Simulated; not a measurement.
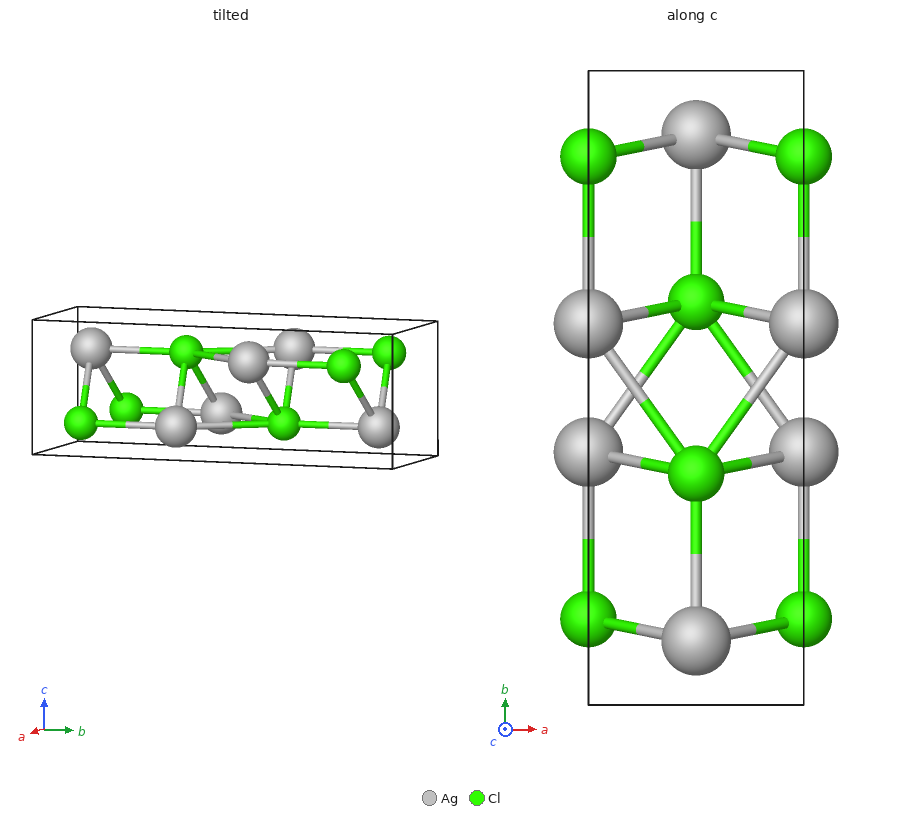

Crystal structure, ball-and-stick style, seen slightly off an axis and along the c axis. Atoms at the boundary of the conventional unit cell (the box) are drawn once for each face, edge or corner they touch.

The solid is AgCl. The lattice is base-centred orthorhombic and the space group Cmcm (No. 63). With Z = 4, the cell contains 4 Ag, 4 Cl.

Provenance: a structure listed in the Materials Project. Earlier steps of the study may have refined or changed the cell and positions. It was run through an electronic-structure code as a DFT input.

The PBEsol phonon run behind this took 2.8 min of wall time on 2 threads of Arm Neoverse V2, with a peak memory of 1.3 GiB. The host was shared, and the program was a development build.
